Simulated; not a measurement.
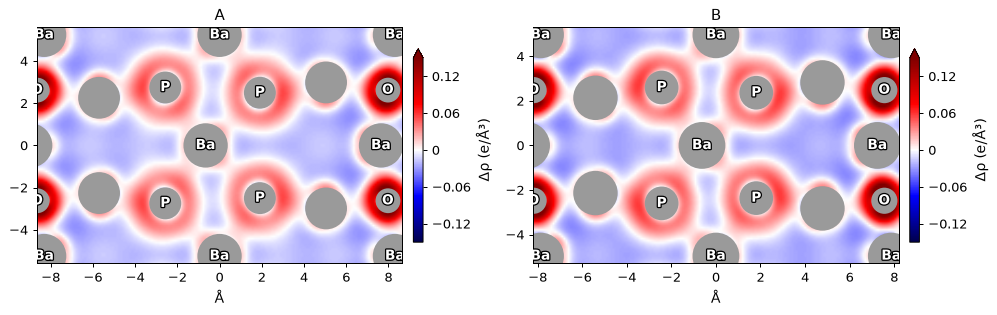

Ba₄P₂O: deformation density on the (101) plane of the conventional cell at two volumes, with the same fractional coordinates and one colour scale. Grey discs cover the cores.

Space group Cmce. The cell comes from a database of computed structures, not from a measurement.

Theory: DFT PBE, scalar-relativistic, plane waves, PAW.

How do the two volumes compare, and how does the bonding charge respond?

A is the larger cell: B has 85 % of the volume of A.
The pressure is −0.6 GPa in A and 8.3 GPa in B.
Bader charges in A: Ba +1.28, P −1.84 and O −1.43 e; in B: Ba +1.23, P −1.76 and O −1.41 e.
The rearranged charge is 0.28 e an atom in A and 0.26 e in B.
The scaled cell isn't relaxed: forces reach 0.3 eV/Å.

Run times: 55 s (base cell) and 51 s (scaled cell), on 4 threads of Arm Neoverse N1, on a shared host.
